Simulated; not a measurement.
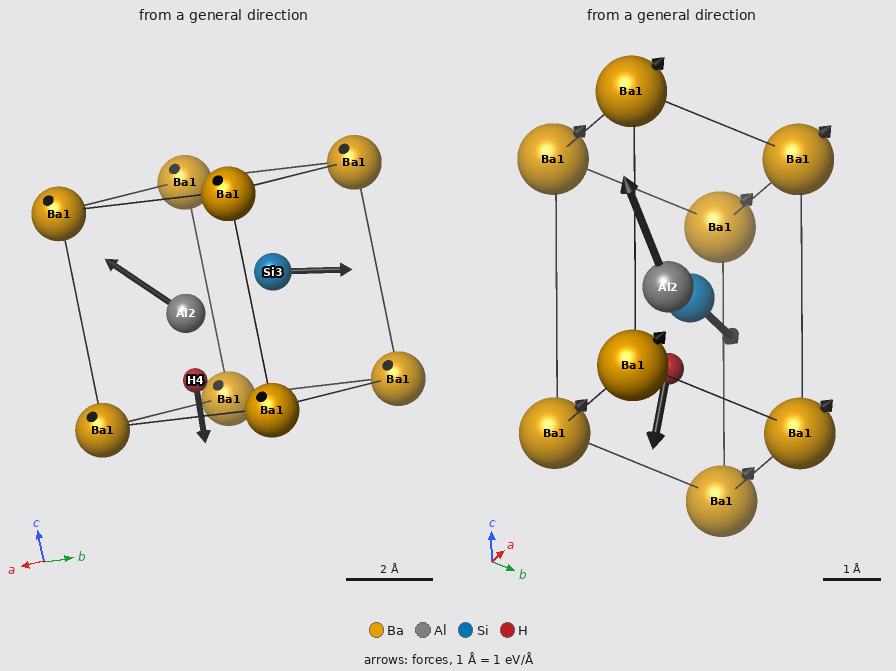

Spheres-only drawing of the structure, looking from two general directions. The wireframe shows the cell (the run's own, in a reduced setting). The arrows are the computed forces on the atoms.

System: BaAlSiH. All computed values are from DFT LDA, scalar-relativistic, plane waves, PAW. Settings: 420 eV cutoff, k-points about 0.20 Å⁻¹ apart, Gaussian smearing of 0.05 eV, no spin polarisation.

Is this an equilibrium geometry?

Answer. No. The atoms still feel forces of up to about 1.9 eV/Å, far above a usual threshold of 0.01 to 0.03 eV/Å.

Which atom has the biggest force on it?

Answer. Al2, about 1.9 eV/Å.

The structure comes from a structure listed in the Materials Project. The cell was then strained or its atoms displaced on purpose. An electronic-structure calculation with the program was run on it.

The LDA single point behind this (4 atoms in its input) took 29 s of wall time on 2 threads of Arm Neoverse N1, with a peak memory of 0.65 GiB. The host was shared with other jobs. The program was a development build.
